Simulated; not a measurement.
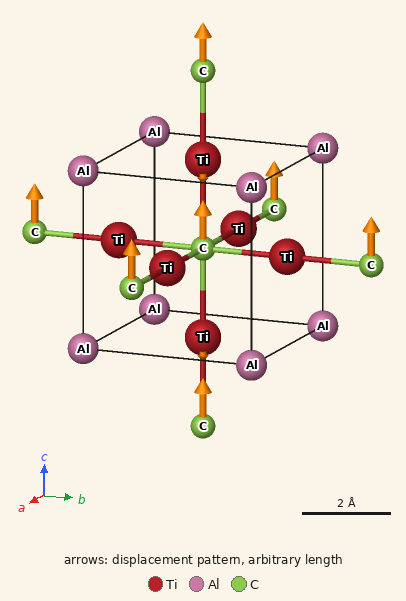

Normal modes of solid Ti$_{3}$AlC at 1.02 times its rest volume, space group Pm-3m (No. 221), at the zone centre. The optical levels lie at 227 (×3), 253 (×3), 257 (×3), 682 (×3) cm⁻¹. One mode is drawn. The orange arrows are the displacements of the atoms (eigenvector over the root of the mass), of arbitrary overall length and sign. The picture is a ball-and-stick view of the cell of the calculation, seen slightly off an axis. Only the shorter bonds are drawn.

Method: DFT PBEsol, scalar-relativistic, plane waves, PAW. Settings: plane-wave cutoff 420 eV; k-point mesh 8 × 8 × 8; occupations fermi dirac; smearing width 0.15 eV; no spin polarisation.

The frequencies depend somewhat on the k-mesh and the smearing.

### Which of these frequencies is the drawn mode's?

The level at 682 cm⁻¹. This is the T₁u mode (triply degenerate; one member of the set is drawn), the highest optical level, infrared-active by symmetry. The Al atoms hardly move; all motion is along c; it stretches the shortest C–Ti bonds (2.09 Å); the kinetic energy is shared as C 79 %, Ti 21 %. The crystal is a metal, so free carriers screen the infrared response.

Cost: the PBEsol phonon run behind this took 33 s on 2 threads of Intel Xeon 6975P-C (Granite Rapids), with a peak memory of 1.2 GiB. Launch command: `dft run input.yaml --threads 2 --pin off --max-ram 7168MiB --backend cpu --events-out ev --progress --plain --runs-dir out`. The host was shared, and the program was a development build.
